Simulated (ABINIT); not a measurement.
Optical-spectrum calculation of Pb (part 2 of 2)

Pb (Fd-3m, 2 atoms in the cell); Kohn-Sham DFT of a periodic cell, LDA, PseudoDojo NC SR LDA v0.4.1 standard, no spin polarisation (ABINIT 10.8.3); cutoff 707.5 eV, 8×8×8 k-mesh, fermi-dirac of 0.2 eV. The structure derives from a Materials Project entry.

Geometry of the input (Å; fractional positions):
```
0.0000  3.4390  3.4390
3.4390  0.0000  3.4390
3.4390  3.4390  0.0000
Pb 0.2500  0.2500  0.2500
Pb 0.0000  0.0000  0.0000
```

**Output, continued**
```
--- !ResultsGS
iteration_state: {dtset: 1, }
comment   : Summary of ground state results
lattice_vectors:
- [  0.0000000,   6.4987682,   6.4987682, ]
- [  6.4987682,   0.0000000,   6.4987682, ]
- [  6.4987682,   6.4987682,   0.0000000, ]
lattice_lengths: [   9.19065,    9.19065,    9.19065, ]
lattice_angles: [ 60.000,  60.000,  60.000, ] # degrees, (23, 13, 12)
lattice_volume:   5.4893781E+02
convergence: {deltae:  9.408E-12, res2:  1.112E-14, residm:  5.407E-07, diffor: null, }
etotal    :  -1.40501588E+02
entropy   :   0.00000000E+00
fermie    :   9.66795698E-02
cartesian_stress_tensor: # hartree/bohr^3
- [  2.03638127E-05,   0.00000000E+00,   0.00000000E+00, ]
- [  0.00000000E+00,   2.03638127E-05,   0.00000000E+00, ]
- [  0.00000000E+00,   0.00000000E+00,   2.03638127E-05, ]
pressure_GPa:  -5.9912E-01
xred      :
- [  2.5000E-01,   2.5000E-01,   2.5000E-01, Pb]
- [  0.0000E+00,   0.0000E+00,   0.0000E+00, Pb]
cartesian_forces: # hartree/bohr
- [ -5.76584540E-31,  -2.52887956E-31,   6.37277649E-31, ]
- [  5.76584540E-31,   2.52887956E-31,  -6.37277649E-31, ]
force_length_stats: {min:   8.95837514E-31, max:   8.95837514E-31, mean:   8.95837514E-31, }
...

 Integrated electronic density in atomic spheres:
 ------------------------------------------------
 Atom  Sphere_radius  Integrated_density
    1        2.00000         10.06555706
    2        2.00000         10.01560756
================================================================================

 ----iterations are completed or convergence reached----

 Mean square residual over all n,k,spin=   52.333E-11; max=  54.066E-08
 reduced coordinates (array xred) for    2 atoms
       0.250000000000      0.250000000000      0.250000000000
       0.000000000000      0.000000000000      0.000000000000
 rms dE/dt=  6.2106E-30; max dE/dt=  1.0781E-29; dE/dt below (all hartree)
    1      -0.000000000000     -0.000000000000      0.000000000000
    2       0.000000000000     -0.000000000000      0.000000000000

 cartesian coordinates (angstrom) at end:
    1      1.71950002661831     1.71950002661831     1.71950002661831
    2      0.00000000000000     0.00000000000000     0.00000000000000

 cartesian forces (hartree/bohr) at end:
    1     -0.00000000000000    -0.00000000000000     0.00000000000000
    2      0.00000000000000     0.00000000000000    -0.00000000000000
 frms,max,avg= 5.1721203E-31 6.3727765E-31   0.000E+00  0.000E+00  0.000E+00 h/b

 cartesian forces (eV/Angstrom) at end:
    1     -0.00000000000000    -0.00000000000000     0.00000000000000
    2      0.00000000000000     0.00000000000000    -0.00000000000000
 frms,max,avg= 2.6596112E-29 3.2770134E-29   0.000E+00  0.000E+00  0.000E+00 e/A
 length scales=  9.190646194300  9.190646194300  9.190646194300 bohr
              =  4.863480516197  4.863480516197  4.863480516197 angstroms
 Fermi (or HOMO) energy (hartree) =   0.09668   Average Vxc (hartree)=  -0.33175
 Eigenvalues (hartree) for nkpt=  60  k points:
 kpt#   1, nband= 18, wtk=  0.01172, kpt= -0.0625 -0.1250  0.0000 (reduced coord)
  -0.53244   -0.53222   -0.53191   -0.52841   -0.52787   -0.51486   -0.51327   -0.51291
  -0.51196   -0.51113   -0.30877   -0.06657    0.09595    0.09724    0.12013    0.17600
   0.20670    0.20683
      occupation numbers for kpt#   1
   2.00000    2.00000    2.00000    2.00000    2.00000    2.00000    2.00000    2.00000
   2.00000    2.00000    2.00000    2.00000    1.04958    0.96207    0.07905    0.00004
   0.00000    0.00000
 prteigrs : prtvol=0 or 1, do not print more k-points.

--- !EnergyTerms
iteration_state     : {dtset: 1, }
comment             : Components of total free energy in Hartree
kinetic             :  6.87588898552178E+01
hartree             :  3.58849209613919E+01
xc                  : -3.94700105143987E+01
Ewald energy        : -8.12317331858843E+01
psp_core            :  4.50309013183932E+00
local_psp           : -1.00559517820866E+02
non_local_psp       : -2.83838523183509E+01
internal            : -1.40498212891051E+02
'-kT*entropy'       : -3.37510716448208E-03
total_energy        : -1.40501587998215E+02
total_energy_eV     : -3.82324297919312E+03
band_energy         : -1.11191850249275E+01
...

 Cartesian components of stress tensor (hartree/bohr^3)
  sigma(1 1)=  2.03638127E-05  sigma(3 2)=  0.00000000E+00
  sigma(2 2)=  2.03638127E-05  sigma(3 1)=  0.00000000E+00
  sigma(3 3)=  2.03638127E-05  sigma(2 1)=  0.00000000E+00

-Cartesian components of stress tensor (GPa)         [Pressure= -5.9912E-01 GPa]
- sigma(1 1)=  5.99124055E-01  sigma(3 2)=  0.00000000E+00
- sigma(2 2)=  5.99124055E-01  sigma(3 1)=  0.00000000E+00
- sigma(3 3)=  5.99124055E-01  sigma(2 1)=  0.00000000E+00

================================================================================
== DATASET  2 ==================================================================

--- !DatasetInfo
iteration_state: {dtset: 2, }
dimensions: {natom: 2, nkpt: 60, mband: 24, nsppol: 1, nspinor: 1, nspden: 1, mpw: 3497, }
cutoff_energies: {ecut:  26.0, pawecutdg:  -1.0, }
electrons: {nelect:   2.80000000E+01, charge:   0.00000000E+00, occopt:   3.00000000E+00, tsmear:   7.34986000E-03, }
meta: {optdriver: 0, ionmov: 0, optcell: 0, iscf: -3, paral_kgb: 0, }
...

 mkfilename : getden/=0, take file _DEN from output of DATASET   1.

 Exchange-correlation functional for the present dataset will be:
  LDA: Perdew-Wang 92 LSD fit to Ceperley-Alder data - ixc=7
  J.P.Perdew and Y.Wang, PRB 45, 13244 (1992)

 Real(R)+Recip(G) space primitive vectors, cartesian coordinates (Bohr,Bohr^-1):
 R(1)=  0.0000000  6.4987682  6.4987682  G(1)= -0.0769377  0.0769377  0.0769377
 R(2)=  6.4987682  0.0000000  6.4987682  G(2)=  0.0769377 -0.0769377  0.0769377
 R(3)=  6.4987682  6.4987682  0.0000000  G(3)=  0.0769377  0.0769377 -0.0769377
 Unit cell volume ucvol=  5.4893781E+02 bohr^3
 Angles (23,13,12)=  6.00000000E+01  6.00000000E+01  6.00000000E+01 degrees

 getcut: wavevector=  0.0000  0.0000  0.0000  ngfft=  45  45  45
         ecut(hartree)=     26.000   => boxcut(ratio)=   2.08571
--------------------------------------------------------------------------------

================================================================================

--- !BeginCycle
iteration_state: {dtset: 2, }
solver: {iscf: -3, nstep: 120, nline: 4, wfoptalg: 0, }
tolerances: {tolwfr: 1.00E-12, }
...

     iter   Etot(hartree)      deltaE(h)  residm     vres2
 Non-SCF case, kpt    1 ( -0.06250 -0.12500  0.00000), residuals and eigenvalues=
  8.76E-13  9.40E-13  7.21E-13  8.79E-13  4.62E-13  2.05E-13  3.32E-13  4.18E-13
  2.21E-13  3.91E-13  3.92E-13  9.57E-13  3.82E-13  4.48E-13  8.34E-13  5.28E-13
  3.54E-13  5.69E-13  2.63E-13  3.55E-13  1.04E-11  3.08E-13  3.11E-08  2.22E-09
 -5.3244E-01 -5.3222E-01 -5.3191E-01 -5.2841E-01 -5.2787E-01 -5.1486E-01
 -5.1327E-01 -5.1291E-01 -5.1196E-01 -5.1113E-01 -3.0877E-01 -6.6573E-02
  9.5950E-02  9.7237E-02  1.2013E-01  1.7600E-01  2.0670E-01  2.0683E-01
  2.7812E-01  3.4823E-01  3.8741E-01  3.9211E-01  4.3028E-01  4.4950E-01
 prteigrs : prtvol=0 or 1, do not print more k-points.

--- !ResultsGS
iteration_state: {dtset: 2, }
comment   : Summary of ground state results
lattice_vectors:
- [  0.0000000,   6.4987682,   6.4987682, ]
- [  6.4987682,   0.0000000,   6.4987682, ]
- [  6.4987682,   6.4987682,   0.0000000, ]
lattice_lengths: [   9.19065,    9.19065,    9.19065, ]
lattice_angles: [ 60.000,  60.000,  60.000, ] # degrees, (23, 13, 12)
lattice_volume:   5.4893781E+02
convergence: {deltae:  0.000E+00, res2:  0.000E+00, residm:  9.984E-13, diffor:  0.000E+00, }
etotal    :  -1.40501588E+02
entropy   :   0.00000000E+00
fermie    :   9.66795697E-02
cartesian_stress_tensor: null
pressure_GPa: null
xred      :
- [  2.5000E-01,   2.5000E-01,   2.5000E-01, Pb]
- [  0.0000E+00,   0.0000E+00,   0.0000E+00, Pb]
cartesian_forces: null
force_length_stats: {min: null, max: null, mean: null, }
...

 Integrated electronic density in atomic spheres:
 ------------------------------------------------
 Atom  Sphere_radius  Integrated_density
    1        2.00000         10.06555704
    2        2.00000         10.01560754
================================================================================

 ----iterations are completed or convergence reached----

 Mean square residual over all n,k,spin=   47.947E-14; max=  99.840E-14
 reduced coordinates (array xred) for    2 atoms
       0.250000000000      0.250000000000      0.250000000000
       0.000000000000      0.000000000000      0.000000000000

 cartesian coordinates (angstrom) at end:
    1      1.71950002661831     1.71950002661831     1.71950002661831
    2      0.00000000000000     0.00000000000000     0.00000000000000
 length scales=  9.190646194300  9.190646194300  9.190646194300 bohr
              =  4.863480516197  4.863480516197  4.863480516197 angstroms
 Eigenvalues (hartree) for nkpt=  60  k points:
 kpt#   1, nband= 24, wtk=  0.01172, kpt= -0.0625 -0.1250  0.0000 (reduced coord)
  -0.53244   -0.53222   -0.53191   -0.52841   -0.52787   -0.51486   -0.51327   -0.51291
  -0.51196   -0.51113   -0.30877   -0.06657    0.09595    0.09724    0.12013    0.17600
   0.20670    0.20683    0.27812    0.34823    0.38741    0.39211    0.43028    0.44950
      occupation numbers for kpt#   1
   2.00000    2.00000    2.00000    2.00000    2.00000    2.00000    2.00000    2.00000
   2.00000    2.00000    2.00000    2.00000    1.04958    0.96207    0.07905    0.00004
   0.00000    0.00000    0.00000    0.00000    0.00000    0.00000    0.00000    0.00000
 prteigrs : prtvol=0 or 1, do not print more k-points.

--- !EnergyTerms
iteration_state     : {dtset: 2, }
comment             : Components of total free energy in Hartree
kinetic             :  6.87588899960922E+01
hartree             :  3.58849209613919E+01
xc                  : -3.94700105143987E+01
Ewald energy        : -8.12317331858843E+01
psp_core            :  4.50309013183932E+00
local_psp           : -1.00559517820866E+02
non_local_psp       : -2.83838523709005E+01
internal            : -1.40498212802726E+02
'-kT*entropy'       : -3.37510716257842E-03
total_energy        : -1.40501587909888E+02
...

--- !EnergyTermsDC
iteration_state     : {dtset: 2, }
comment             : '"Double-counting" decomposition of free energy'
band_energy         : -1.11191850148848E+01
Ewald energy        : -8.12317331858843E+01
psp_core            :  4.50309013183932E+00
xc_dc               : -5.26503848221308E+01
internal            : -1.40498212891061E+02
'-kT*entropy'       : -3.37510716257842E-03
total_energy_dc     : -1.40501587998223E+02
...

================================================================================
== DATASET  3 ==================================================================

--- !DatasetInfo
iteration_state: {dtset: 3, }
dimensions: {natom: 2, nkpt: 60, mband: 20, nsppol: 1, nspinor: 1, nspden: 1, mpw: 3497, }
cutoff_energies: {ecut:  26.0, pawecutdg:  -1.0, }
electrons: {nelect:   2.80000000E+01, charge:   0.00000000E+00, occopt:   3.00000000E+00, tsmear:   7.34986000E-03, }
meta: {optdriver: 8, wfk_task: 7, }
...

 mkfilename : getwfk/=0, take file _WFK from output of DATASET   2.

 Exchange-correlation functional for the present dataset will be:
  LDA: Perdew-Wang 92 LSD fit to Ceperley-Alder data - ixc=7
  J.P.Perdew and Y.Wang, PRB 45, 13244 (1992)

--------------------------------------------------------------------------------

 Computation of velocity matrix elements (DDK)

 Parameters extracted from the Abinit header:
    ecut:     26.0
    nkpt:    2048
    mband:   24
    nsppol:  1
    nspinor: 1
    useylm:  0
    inclvkb: 2
    bmin: 1, bmax: 24
    Computing diagonal and off-diagonal matrix elements
    Between band index bmin: 1, bmax: 24

== END DATASET(S) ==============================================================
================================================================================

 -outvars: echo values of variables after computation  --------
            acell      9.1906461943E+00  9.1906461943E+00  9.1906461943E+00 Bohr
           etotal1    -1.4050158800E+02
           etotal2    -1.4050158800E+02
           etotal3     0.0000000000E+00
            fcart1    -5.7658453988E-31 -2.5288795609E-31  6.3727764934E-31
                       5.7658453988E-31  2.5288795609E-31 -6.3727764934E-31
            fcart3     0.0000000000E+00  0.0000000000E+00  0.0000000000E+00
                       0.0000000000E+00  0.0000000000E+00  0.0000000000E+00
            rprim      0.0000000000E+00  7.0710678120E-01  7.0710678120E-01
                       7.0710678120E-01  0.0000000000E+00  7.0710678120E-01
                       7.0710678120E-01  7.0710678120E-01  0.0000000000E+00
           strten1     2.0363812715E-05  2.0363812715E-05  2.0363812715E-05
                       0.0000000000E+00  0.0000000000E+00  0.0000000000E+00
           strten3     0.0000000000E+00  0.0000000000E+00  0.0000000000E+00
                       0.0000000000E+00  0.0000000000E+00  0.0000000000E+00
           xangst      1.7195000266E+00  1.7195000266E+00  1.7195000266E+00
                       0.0000000000E+00  0.0000000000E+00  0.0000000000E+00
             xred      2.5000000000E-01  2.5000000000E-01  2.5000000000E-01
                       0.0000000000E+00  0.0000000000E+00  0.0000000000E+00
 Calculation completed.
```

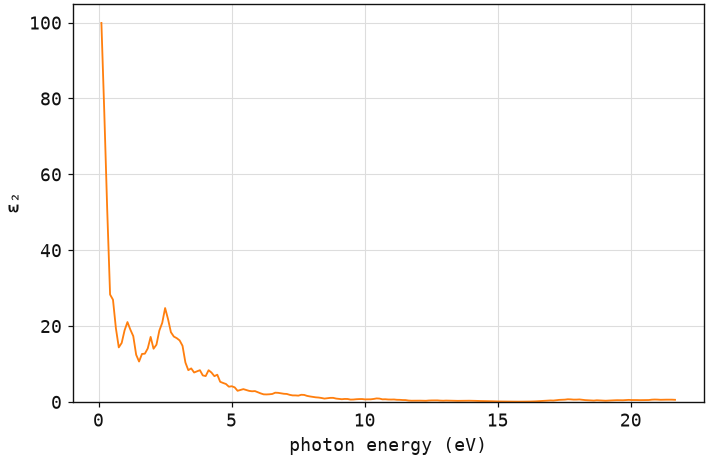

Fig. 1: Imaginary part of the dielectric function (first component that the program prints). The highest peak, 99.9, lies at 0.11 eV.

**Summary**

```csv
quantity,value
outcome,converged
space group (tolerance 0.01 Å),Fd-3m (227)
electrons treated,28
free energy,−3823.2430 eV
Fermi energy,2.631 eV
pressure,−0.60 GPa
largest force (length of the vector),under 0.001 eV/Å
```

**Notes**

Further notes kept with the run: FFT mesh is not compatible with symmetries. Wavefunction symmetrization might be affected by large errors!. Points of doubt noted for this run: no intraband term. Spin–orbit coupling is left out, which matters for Pb.

Hardware used: one thread of Arm Neoverse V2. The host was shared with other jobs.
